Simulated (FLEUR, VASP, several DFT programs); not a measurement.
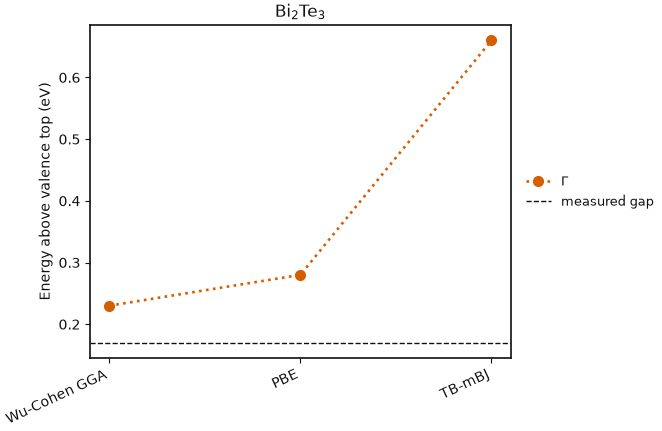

Lowest conduction level at Γ, counted from the valence-band top at Γ, by several methods on one cell of Bi2Te3, space group R-3m (No. 166), 5 atoms in the primitive cell; a = 4.386 Å, c = 30.497 Å (hexagonal axes). All runs are without spin-orbit coupling and carry no moments. The dashed line is the measured gap, 0.17 eV (arXiv:2412.10539).

| method | program | Γ (eV) |
| --- | --- | --- |
| Wu-Cohen GGA | FLEUR | 0.23 |
| PBE | VASP | 0.28 |
| TB-mBJ | VASP | 0.66 |

Question: Estimate the r2SCAN values. It was run as: r2SCAN, VASP PAW PBE potentials, release 64 (Bi_d, Te), 8×8×8 k mesh, 520 eV cutoff, Gaussian smearing of 0.02 eV (VASP 6.6.1).

Answer: A meta-GGA of this kind opens the gap over the LDA and GGA values shown, the highest of which is 0.28 eV (PBE) at Γ. r2SCAN gives 0.51 eV at Γ, which is +0.23 eV from PBE at Γ.

Question: How far does each method lie from the measured gap?

Answer: The misses are +0.06 eV for Wu-Cohen GGA, +0.11 eV for PBE, +0.34 eV for r2SCAN and +0.49 eV for TB-mBJ. The measured value also holds zero-point and thermal shifts and spin-orbit coupling, which these runs lack.

Question: How do the methods rank at Γ?

Answer: From low to high: Wu-Cohen GGA 0.23, PBE 0.28, r2SCAN 0.51, TB-mBJ 0.66 eV. Too close to rank are Wu-Cohen GGA against PBE (different programs, potentials and cutoffs).

Settings. Wu-Cohen GGA: all-electron, 7×7×7 k mesh, Fermi-Dirac smearing of 0.05 eV (FLEUR). PBE: VASP PAW PBE potentials, release 64 (Bi_d, Te), 7×7×7 k mesh, 520 eV cutoff, Gaussian smearing of 0.014 eV (VASP 6.6.1). TB-mBJ: VASP PAW PBE potentials, release 64 (Bi_d, Te), 8×8×8 k mesh, 520 eV cutoff, Gaussian smearing of 0.02 eV (VASP 6.6.1).

These are four of the 6 methods that were run on this cell. The runs come from different programs and meshes, which adds differences of its own. Spin-orbit coupling is left out, which matters for Bi and Te and can close so small a gap. With spin-orbit coupling the bands at Γ invert, which makes this a topological insulator. r2SCAN and TB-mBJ: the PAW data sets were made with another functional. TB-mBJ: this is a model potential built to give gaps, with no total energy.

Wall times: FLEUR, 11 min on one thread. They ran on various AMD EPYC and Intel Xeon processors. Each time covers all that its run computed. The hosts were shared with other jobs.
